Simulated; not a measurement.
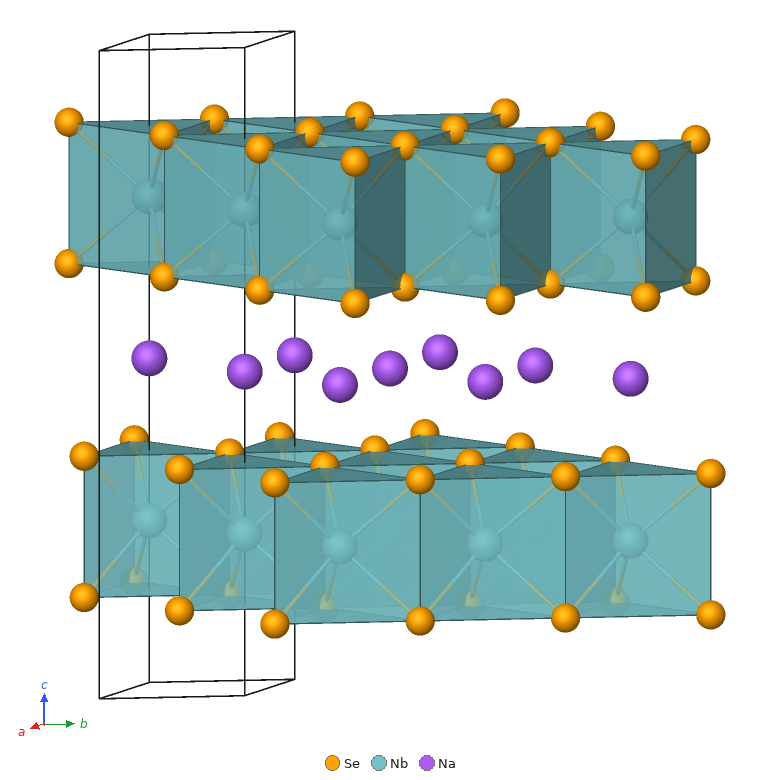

Polyhedra are drawn about Nb (bonds: Nb–Se below 2.9 Å); other atoms are plain spheres.

NaNbSe2 (space group P6_3/mmc, No. 194). Coordinates: the input geometry of an electronic-structure calculation (not necessarily at equilibrium).

Q: What figure surrounds each Nb atom, and what does it share with the other drawn polyhedra?

A: Nb: NbSe6 trigonal prism, sharing edges with six neighbours.

Q: What is the connectivity of the polyhedra: isolated, groups, chains, layers or framework?

A: They form layers of edge-sharing trigonal prisms parallel to (001). Their corner atoms also have Na as close neighbours (those links are not drawn).

Cost: the run behind this (8 atoms in its input) took 14 s on 2 threads (processor not recorded). The program was a development build.
